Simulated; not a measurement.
AlSbO₄: several calculations on one system

### Relaxation

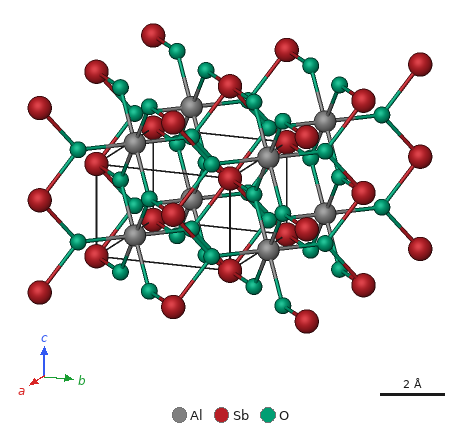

A crystal of AlSbO$_{4}$ (set up in Cmmm), before the relaxation. A ball-and-stick model of the cell of the calculation, repeated 2 × 2 × 2 with one cell outlined, seen slightly off an axis.

Case: volume × 0.97, shape and atoms relaxed.

These are results of DFT PBE, scalar-relativistic, plane waves, PAW, not measurements.

The input:
```yaml
crystal:
  lattice:
    - [3.1448648447, -3.2424040154, 0.0]
    - [3.1448648447, 3.2424040154, 0.0]
    - [0.0, 0.0, 3.0190500524]
  atoms:
    - { symbol: Al, position: [0.5, 0.5, 0.5] }
    - { symbol: Sb, position: [0.0, 0.0, 0.0] }
    - { symbol: O, position: [0.6881432346, 0.6881432346, 0.0] }
    - { symbol: O, position: [0.7983830712, 0.2016169288, 0.5] }
    - { symbol: O, position: [0.2016169288, 0.7983830712, 0.5] }
    - { symbol: O, position: [0.3118567654, 0.3118567654, 0.0] }
basis:
  ecutwfc: 420
kpoints:
  mp_grid: { grid: [6, 6, 10] }
hamiltonian:
  xc: pbe
scf:
  occupations: { method: gaussian, width: 0.02 }
output:
  forces: true
  stress: true
  eigenvalues: true
relax:
  adjacent_minimum: "off"
  f_tol: 0.01
  max_steps: 30
  cell: { stress_tol: 0.1, fix: [volume] }
```

Command:
```bash
dft run input.yaml --threads 1 --pin off --max-ram 2560MiB --backend cpu --events-out ev --progress --plain --runs-dir out
```

Q: Predict the outcome.

A: The largest moves relative to the cell, 0.009 Å, are those of O4 and O5. O5 goes along [1 −1 0]. Al and Sb stay in place. The drawn cell changes at constant volume: a = b 4.517 → 4.508 Å (−0.2 %), c 3.019 → 3.031 Å (+0.4 %), γ 91.7° → 91.5°. Near-neighbour distances that change, for instance: Al1–O4 1.935 → 1.917 Å, Sb2–O4 1.997 → 2.004 Å, Al1–O3 1.918 → 1.923 Å. The space group stays Cmmm (No. 65). Over 3 accepted moves (4 points after the start) the energy falls by 0.6 meV per atom. The largest force component goes from 0.24 to 0.0031 eV/Å. Pressure: 6.88 GPa at the start and 6.24 GPa at the end. At 1 point the geometry stayed and the basis and grid were re-selected for the new cell (energy shift of less than 0.05 meV per atom at most each time).

### Relaxation

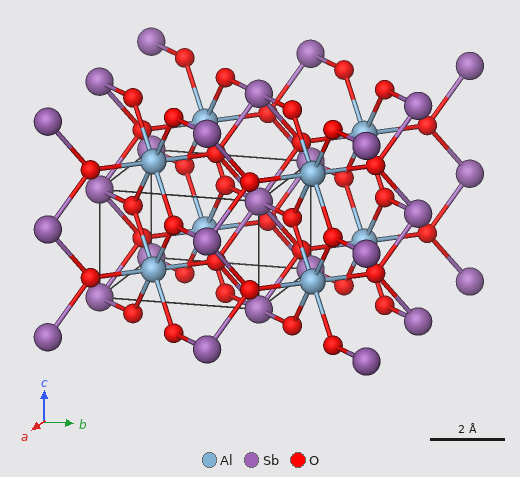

Crystalline AlSbO₄ (set up in Cmmm) (coarse preliminary run), before the relaxation. The picture is a ball-and-stick view of the cell of the calculation, repeated 2 × 2 × 2 with one cell outlined, seen slightly off an axis.

Level of theory: DFT PBE, scalar-relativistic, plane waves, PAW.

Input
```yaml
crystal:
  lattice:
    - [3.1429869705, -3.2198548657, 0.0]
    - [3.1429869705, 3.2198548657, 0.0]
    - [0.0, 0.0, 3.01452656]
  atoms:
    - { symbol: Al, position: [0.5, 0.5, 0.5] }
    - { symbol: Sb, position: [0.0, 0.0, 0.0] }
    - { symbol: O, position: [0.68922426, 0.68922426, 0.0] }
    - { symbol: O, position: [0.79804821, 0.20195179, 0.5] }
    - { symbol: O, position: [0.20195179, 0.79804821, 0.5] }
    - { symbol: O, position: [0.31077574, 0.31077574, 0.0] }
basis:
  ecutwfc: 420
kpoints:
  mp_grid: { grid: [4, 4, 6] }
hamiltonian:
  xc: pbe
scf:
  occupations: { method: gaussian, width: 0.1 }
output:
  forces: true
  stress: true
  eigenvalues: true
relax:
  adjacent_minimum: "off"
  f_tol: 0.05
  max_steps: 80
  cell: { stress_tol: 0.5 }
```

Launched with:
```bash
dft run input.yaml --threads 1 --pin off --max-ram 2560MiB --backend cpu --events-out ev --progress --plain --runs-dir out
```

Q: What does the optimiser find from here?

A: The energy falls by 11.1 meV per atom in 4 accepted moves (6 points after the start). The largest force component goes from 0.32 to 0.0082 eV/Å. Pressure: 8.87 GPa at the start and 0.03 GPa at the end. The SCF was repeated twice at an unchanged geometry on a basis and grid sized afresh for the cell, which shifted the energy by 2.4 meV per atom at most. The largest moves relative to the cell, 0.007 Å, are those of O3 and O6. O3 goes along [−1 −1 0]. Sb and Al stay in place. Cell: a = b 4.500 → 4.563 Å (+1.4 %), c 3.015 → 3.050 Å (+1.2 %), γ 91.4° → 91.8°. Volume +4.0 %. Near-neighbour distances that change, for instance: Al1–O4 1.919 → 1.955 Å, Sb2–O3 1.954 → 1.981 Å, Sb2–O4 1.991 → 2.018 Å, Al1–O3 1.920 → 1.938 Å. The space group stays Cmmm (No. 65).

The end point in the same view:

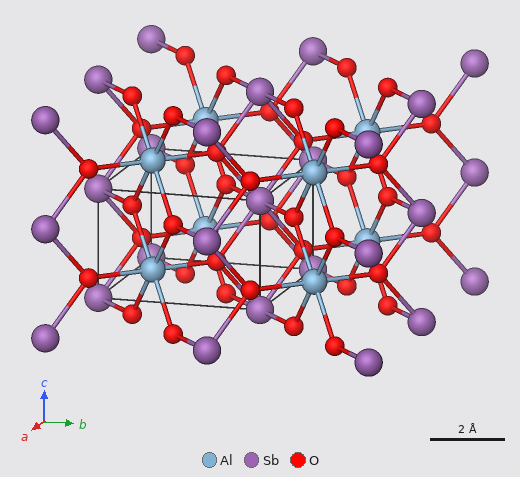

### A change

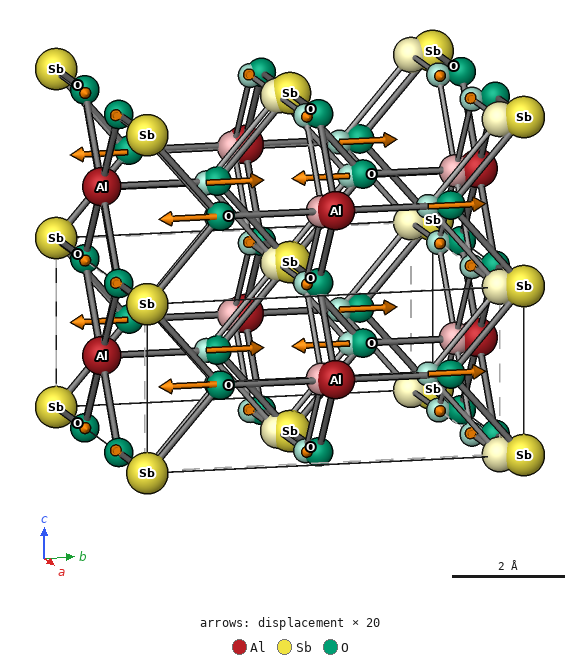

Solid AlSbO4 (set up in Cmmm), drawn pale, and a changed version of it, drawn solid. The orange arrows show how the atoms are displaced (without the part that the change of the cell carries along), magnified 20 times. A ball-and-stick model of the conventional cell (2 times the calculation's cell), repeated 1 × 1 × 2 with one cell outlined, seen slightly off an axis. Lengths and directions refer to the drawn axes.

Level of theory: DFT PBE, scalar-relativistic, plane waves, PAW. Set-up: plane-wave cutoff 420 eV; k-point mesh 6 × 6 × 10; occupations gaussian; smearing width 0.02 eV; no spin polarisation.

### Describe the change and its computed effect.

The volume is changed by +10.0 %. The cell's shape and the atoms are relaxed at that volume. It costs 48.7 meV per atom. The pressure goes from 0.0 to −12.8 GPa. Cell: a 6.354 → 6.532 Å (+2.8 %), b 6.551 → 6.951 Å (+6.1 %), c 3.050 → 3.076 Å (+0.9 %). Volume +10.0 %. The largest moves relative to the cell, 0.054 Å, are those of O atoms. Sb and Al stay in place. Some distances before and after: Al–O 1.955 → 2.128 Å, O–Sb 1.982 → 2.050 Å, O–Sb 2.017 → 2.045 Å, Al–O 1.938 → 1.961 Å. The space group stays Cmmm (No. 65).

Wall times with 6 atoms in the input: PBE cell relaxation, 22 s; PBE fixed-volume relaxation (2 runs), 38 to 64 s each; PBE single point, 75 s. They ran on one thread of Arm Neoverse V2. This isn't a like-for-like benchmark. The hosts were shared, and the program was a development build.
